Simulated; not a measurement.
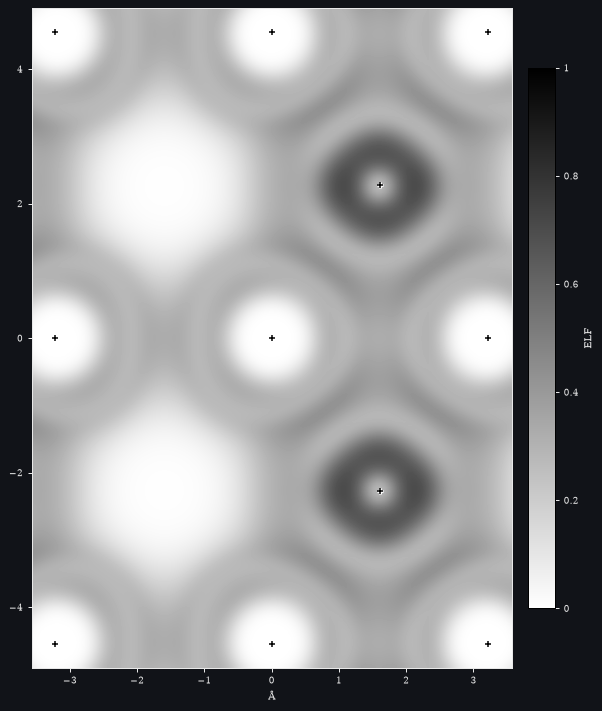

The ELF on a plane through atoms (crosses mark nuclei in the plane).

All numbers below come from DFT PBE, scalar-relativistic, plane waves, PAW.

Candidates:
A. CaS, a = 5.71 Å, b = 5.71 Å, c = 5.71 Å, α = 90.00°, β = 90.00°, γ = 90.00°. Space group Fm-3m.
B. Sn2Ir, a = 6.44 Å, b = 6.44 Å, c = 6.44 Å, α = 90.00°, β = 90.00°, γ = 90.00°. Space group Fm-3m; computed without spin polarisation.
C. TaN, a = 2.95 Å, b = 2.95 Å, c = 2.90 Å, α = 90.00°, β = 90.00°, γ = 120.00°. Space group P-6m2.

Which system is this?

Candidate B: Sn2Ir on the (011) plane of the conventional cell, which holds Sn and Ir. Sn–Ir (2.79 Å): the ELF is about 0.40 at the midpoint.

Cost: 3 timed runs behind this (inputs of 2 to 3 atoms) needed 11 to 50 s of wall time each, on one thread of Arm Neoverse V1 (where recorded). Some hosts were shared with other jobs. The program was a development build.
